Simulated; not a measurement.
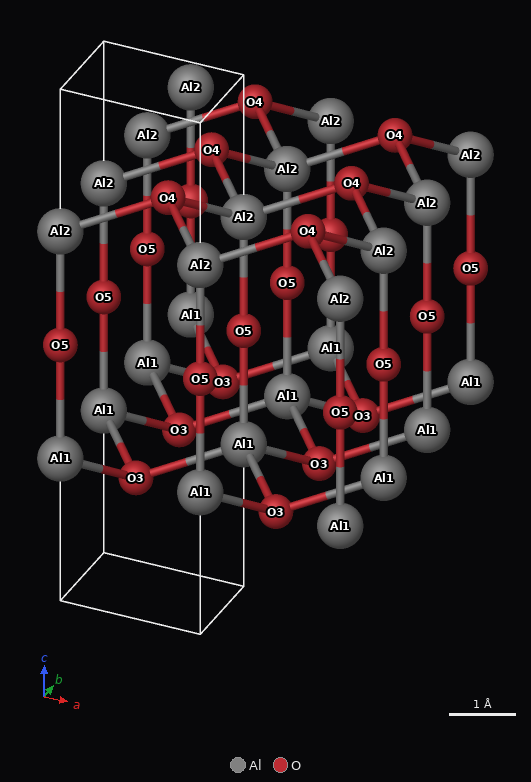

Figure 1. The structure (ball-and-stick view of the cell of the calculation, repeated 2 × 3 × 1, seen slightly off an axis; atoms are numbered from 1 in the order of the input). Near neighbours in the crystal (not all of them lie inside the picture): Al has 4 O at 1.79 to 1.80 Å; O has 3 Al at 1.80 Å; O has 2 Al at 1.79 Å.

# Al2O3: a failed or faulty run and its cure

System: Al2O3 (P-3m1, 5 atoms in the cell).
Method of run A: DFT, PBEsol, plane waves, PAW, Ueff = 4 eV on O f.

The structure derives from a Materials Project entry. Text and figures count atoms from 1; the logs count them from 0 in places.

The input, run A:
```yaml
crystal:
  lattice:
    - [2.9231237712, 0.0, 0.0]
    - [-1.4615618856, 2.5314994443, 0.0]
    - [0.0, 0.0, 8.0715490666]
  atoms:
    - { symbol: Al, position: [0.0, 0.0, 0.277951] }
    - { symbol: Al, position: [0.0, 0.0, 0.722049] }
    - { symbol: O, position: [0.3333333333, 0.6666666667, 0.199454] }
    - { symbol: O, position: [0.6666666667, 0.3333333333, 0.800546] }
    - { symbol: O, position: [0.0, 0.0, 0.5] }
basis:
  ecutwfc: 420
kpoints:
  mp_grid: { grid: [12, 12, 4] }
hamiltonian:
  xc: pbesol
  hubbard: { sites: [{ species: O, l: f, u_eff: 4.0 }] }
scf:
  occupations: { method: gaussian, width: 0.05 }
  max_iter: 100
output:
  forces: true
  eigenvalues: true
  stress: true
```

Launched with:
```bash
dft run input.yaml --threads 1 --pin off --max-ram 2560MiB --backend cpu --events-out ev --progress --plain --runs-dir out
```

Hardware: 1 thread of Intel Xeon @ 2.50GHz (Skylake/Cascade Lake), 189 GiB of memory available, shared host.

Output (run A):
```
Error: inconsistent input (hamiltonian.hubbard.sites[].l, hamiltonian.hubbard.sites[].shell): the file of O doesn't list 4f, and it can't be added: PBE doesn't bind the shell 4f of the free atom, whose level lies at +1.15 eV. Type an atom or ion with it (hamiltonian.pseudopotentials.projection_atoms), take another file or name another shell
```

> Diagnose this run and give a change of the input that cures it.

A setting was made wrong on purpose: a U on a shell that isn't there (`hamiltonian.hubbard`). The program refused the input: “inconsistent input (hamiltonian.hubbard.sites[].l, hamiltonian.hubbard.sites[].shell): the file of O doesn't list 4f, and it can't be added: PBE doesn't bind the shell 4f of the free atom, whose level lies at +1.15 eV …”

A run of the same system that converges differs from this input as follows (lines with − go, lines with + come):
```diff
-  hubbard: { sites: [{ species: O, l: f, u_eff: 4.0 }] }
-  max_iter: 100
```

Output, shortened to warnings, some set-up lines, iterations and results (run B):
```
Basis set: ecut = 420 eV, 1167 PW (Γ), exchange–correlation on 40×40×108 points (8 copies of the dense FFT grid, shifted against one another)
Symmetry: 12 space group operations
k-points: 69 of 576
Initial density: superposition of atomic densities (neutral atoms: chi_scale 0, normalization atom), corrected by the library's trained network
[...]
SCF iter   1: F=—  HF=-2737.412812 eV  |F-HF|=—  |Δ(HF+E_count)|=         —  Δρ=1.51e-2  dr2=1.21e-1  ethr=1.77e-3  ⟨swp⟩=6.1  Hψ=6945  notcnv=0
SCF iter   2: F=—  HF=-2737.385585 eV  |F-HF|=—  |Δ(HF+E_count)|=   2.72e-2  Δρ=7.67e-3  dr2=2.43e-2  ethr=5.06e-4  ⟨swp⟩=2.1  Hψ=2661  notcnv=0  defer=69
SCF iter   3: F=—  HF=-2737.378545 eV  |F-HF|=—  |Δ(HF+E_count)|=   7.04e-3  Δρ=1.18e-3  dr2=4.74e-4  ethr=1.01e-4  ⟨swp⟩=2.0  Hψ=1996  notcnv=0
SCF iter   4: F=—  HF=-2737.378719 eV  |F-HF|=—  |Δ(HF+E_count)|=   1.74e-4  Δρ=3.83e-4  dr2=9.17e-5  ethr=1.97e-6  ⟨swp⟩=2.0  Hψ=1794  notcnv=0
SCF iter   5: F=—  HF=-2737.379066 eV  |F-HF|=—  |Δ(HF+E_count)|=   3.47e-4  Δρ=1.81e-4  dr2=2.35e-5  ethr=3.82e-7  ⟨swp⟩=2.1  Hψ=1794  notcnv=0
SCF iter   6: F=—  HF=-2737.379063 eV  |F-HF|=—  |Δ(HF+E_count)|=   2.99e-6  Δρ=4.40e-5  dr2=1.54e-6  ethr=9.77e-8  ⟨swp⟩=2.1  Hψ=1394  notcnv=0
SCF iter   7: F=-2737.379063 eV  HF=-2737.379063 eV  |F-HF|=1.61e-8  |Δ(HF+E_count)|=   1.13e-7  Δρ=9.44e-6  dr2=5.73e-8  ethr=4.17e-10  ⟨swp⟩=4.1  Hψ=5027  notcnv=0
SCF 1 converged in 7 iterations: F = -2737.379063 eV  dr2 = 5.73e-8
SCF converged after 7 iterations
Free energy (F): -2737.379063 eV
Harris-Foulkes:  -2737.379063 eV  (|F-HF|=1.61e-8)
Internal energy: -2737.379063 eV  (E = F + TS)
E sigma→0 (E₀):  -2737.379063 eV
Fermi energy:    6.516124 eV
--- Per-component energies (eV) ---
  E_band       = -61.898650
  E_kinetic    = 579.445324
  E_local      = -1345.677197  (includes V_loc(G=0)·N_el)
  E_nonlocal   = 164.484328
  E_hartree    = 498.417533
  E_xc         = -299.021315
  E_vxc        = -340.889275  (∫ρ·V_xc dr)
  E_paw        = -1368.146359  (= ΣΔE_a)
  E_vpaw       = -116.105572  (= ΣTr[D̂ρ^β])
  E_aug_tail   = 0.007590  (compensation charges beyond the density's cutoff)
  E_ewald      = -967.033108
  E_core_change = 0.144142  (= ΣΔE_core)
  E_smearing   = -0.000000  (= −TS)
  E_closure    = 0.000000  (closes the sum)
  Σ components = -2737.379063   (vs F -2737.379063, Δ=0.00e0)
--- Forces (eV/Å), atoms counted from 1 ---
  atom   1  Al     0.00000000    -0.00000000     2.89067830
  atom   2  Al    -0.00000000     0.00000000    -2.89067830
  atom   3  O      0.00000000     0.00000000     0.14748400
  atom   4  O     -0.00000000    -0.00000000    -0.14748400
  atom   5  O      0.00000000    -0.00000000     0.00000000
  max |Σ_I F_I| component: 8.79e-17 eV/Å
--- Stress (GPa, compression-positive) ---
        8.791594       0.000000      -0.000000
       -0.000000       8.791594      -0.000000
        0.000000      -0.000000     -29.462438
  P = ⅓ Tr σ = -3.9597 GPa (-39.597 kbar)
```

The two runs side by side:

```csv
quantity,run A,run B
outcome,refused,converged
free energy per atom (eV),–,−547.4758
gap on the mesh (eV),–,1.14
pressure (GPa),–,−3.96
volume per atom (Å³),–,11.95
largest force (eV/Å),–,2.891
SCF iterations,–,7
irreducible k-points,–,69
plane waves at Γ,–,1167
```
